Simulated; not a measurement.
**ZrPbO3: density, localisation and related maps**

The calculation's input:

```
crystal:
  lattice:
    - [4.2843367879, 0.0, 0.0]
    - [0.0, 4.2843367879, 0.0]
    - [0.0, 0.0, 4.2219435337]
  atoms:
    - { symbol: Zr, position: [0.0, 0.0, 0.0] }
    - { symbol: Pb, position: [0.5, 0.5, 0.5] }
    - { symbol: O, position: [0.5, 0.0, 0.0] }
    - { symbol: O, position: [0.0, 0.0, 0.5] }
    - { symbol: O, position: [0.0, 0.5, 0.0] }
basis:
  ecutwfc: 500
kpoints:
  mp_grid: { grid: [6, 6, 6] }
hamiltonian:
  xc: r2scan
scf:
  occupations: { method: gaussian, width: 0.05 }
output:
  forces: true
  stress: true
  eigenvalues: true
  write_density: true
  write_potential: true
  elf: true
  volumetric_format: npy
```

Run with:

```sh
dft run input.yaml --threads 2 --pin off --max-ram 5120MiB --backend cpu --events-out ev --progress --plain --runs-dir out
```

Below, planes, directions and counts refer to the conventional cell (a = 4.28 Å, b = 4.28 Å, c = 4.22 Å, α = 90.00°, β = 90.00°, γ = 90.00°).

Space group P4/mmm; a structure from a database of computed crystals, not necessarily the ambient phase; changed on purpose from its base cell (strain +0.030 along x and y, +0.015 along z, atoms carried along); computed pressure about −11 GPa in this cell.

These are results of an electronic-structure code, DFT r2SCAN, scalar-relativistic, plane waves, PAW, not measurements.

Core electrons are frozen (PAW), and the valence fields are smoothed inside the atomic spheres.

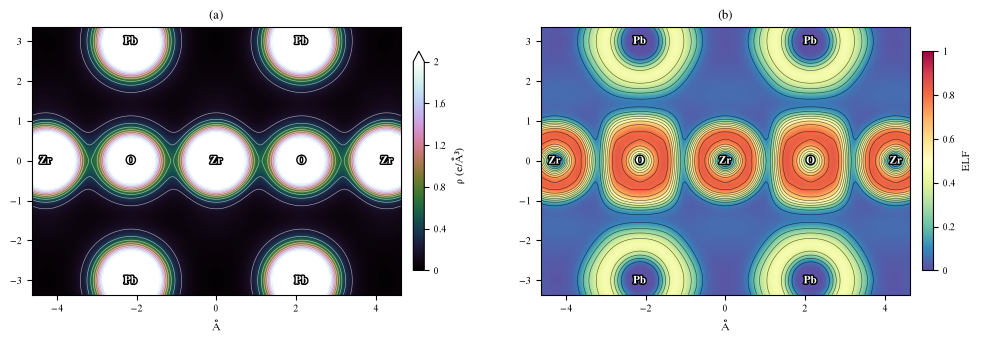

Figure 1. (a) valence electron density; (b) electron localisation function on the (101) plane of the conventional cell.

What do the fields say about this system?

Answer.
- The section cuts through Zr, Pb and O sites.
- Pb–O (3.01 Å): ρ is about 0.12 e/Å³ halfway; the ELF is about 0.10 at the midpoint (no localised pair shows between them).
- Between the atoms the lowest density in this plane is 0.03 e/Å³.
- The features right at Zr lie inside the PAW spheres, where the map follows smoothed inner orbitals and isn't to be read closely.

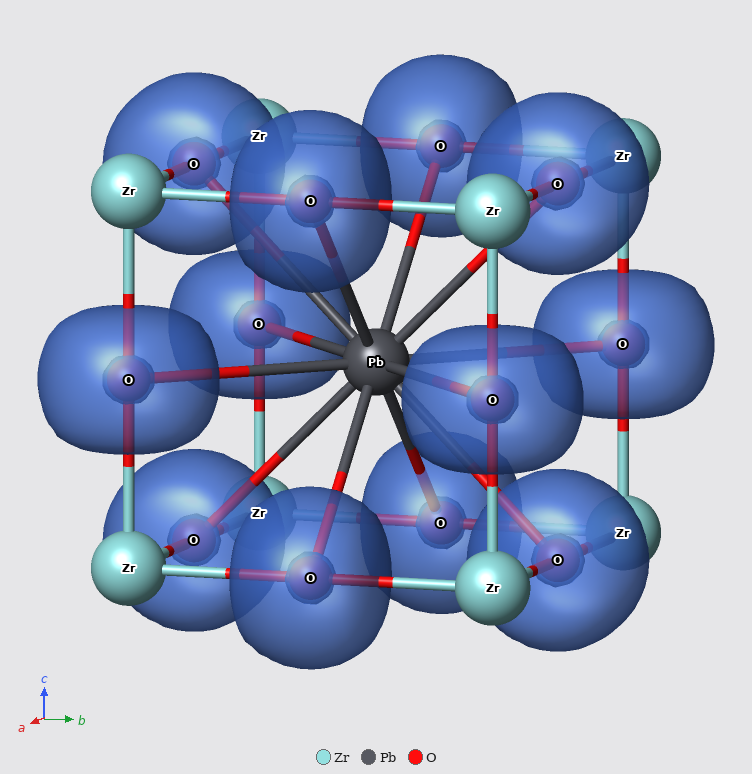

Figure 2. Isosurface of the electron localisation function at 0.6 (blue), seen slightly off an axis. Only the valence region is drawn (cores and ρ < 0.01 e/Å³ removed). Sticks mark near contacts.

Where are the electrons localised?

Answer. The ELF exceeds this value in three regions wrapped around O (the valence shell of each), counted in one cell of 5 atoms. Regions shared between cells count once. Along the contacts the grid gives the following. Zr–O (2.11 Å): the ELF peaks at about 0.85 in the valence shell of O, 0.6 Å from its nucleus, and drops to about 0.20 between the two atoms; no shared electron pair shows on this line.

Does the calculation give a band gap?

Answer. It is gapped, with a Kohn–Sham gap of 2.5 eV at the computed k-points, an upper bound to the gap of this method.

The r2SCAN single point behind this (5 atoms in its input) took 4.4 s on 2 threads of virtual AMD Turin (Zen 5), with a peak memory of 0.6 GiB. The host was shared with other jobs. The program was a development build.
